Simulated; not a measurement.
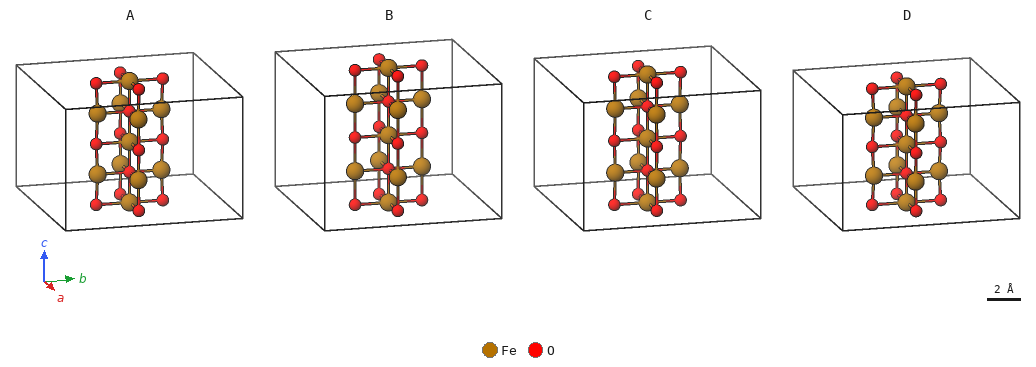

4 geometries from one relaxation of a wire of composition FeO, in shuffled order. The picture is a ball-and-stick view of the 2 repeat of the cell, with the vacuum cut short, seen slightly off an axis.

Case: wire along [0 0 1], 10 atoms a period.

These are results of an electronic-structure code, DFT PBE, scalar-relativistic, plane waves, PAW, not measurements. Set-up: plane-wave cutoff 420 eV; k-point mesh 1 × 1 × 8; occupations gaussian; smearing width 0.05 eV; collinear spin; cell relaxed at fixed a, b, alpha, beta, gamma; force threshold 0.02 eV/Å; at most 45 steps.

Order the frames from highest to lowest energy.

Answer. B, C, A, D. They are steps 0, 1, 2, 9, at +4.218 eV per cell of the calculation, +1.905 eV per cell of the calculation, +0.438 eV per cell of the calculation relative to the last. After 7 accepted moves (9 points after the start) the energy has fallen by 4.218 eV per cell of the calculation. The largest force component goes from 1.4 to 0.00098 eV/Å. The SCF was repeated twice at an unchanged geometry on a basis and grid sized afresh for the cell, which shifted the energy by 27.4 meV per cell of the calculation at most. The largest moves relative to the structure's centre, 0.063 Å, are those of Fe atoms. By element the largest moves are Fe 0.063 Å, O 0.051 Å. Along the periodic axis the drawn cell goes c 8.618 → 7.435 Å (−13.7 %). Among the contacts that change: Fe–O 2.154 → 1.862 Å, Fe–O 2.154 → 2.091 Å, Fe–O 2.154 → 2.205 Å. Among the angles between lasting bonds that change: Fe–O–Fe 180.0° → 173.0°, O–Fe–O 180.0° → 173.0°, O–Fe–O 90.0° → 93.5°.

Limits of the set-up: the k-point mesh may be coarse for a cell with partly filled bands.

Timing: the PBE cell relaxation behind this (10 atoms in its input) took 3.4 min (wall time) on 4 threads of Arm Neoverse V1, with a peak memory of 1.8 GiB. The command was `dft run input.yaml --threads 4 --pin off --max-ram 9216MiB --backend cpu --events-out ev --progress --plain --runs-dir out`. The host was shared with other jobs. The program was a development build.
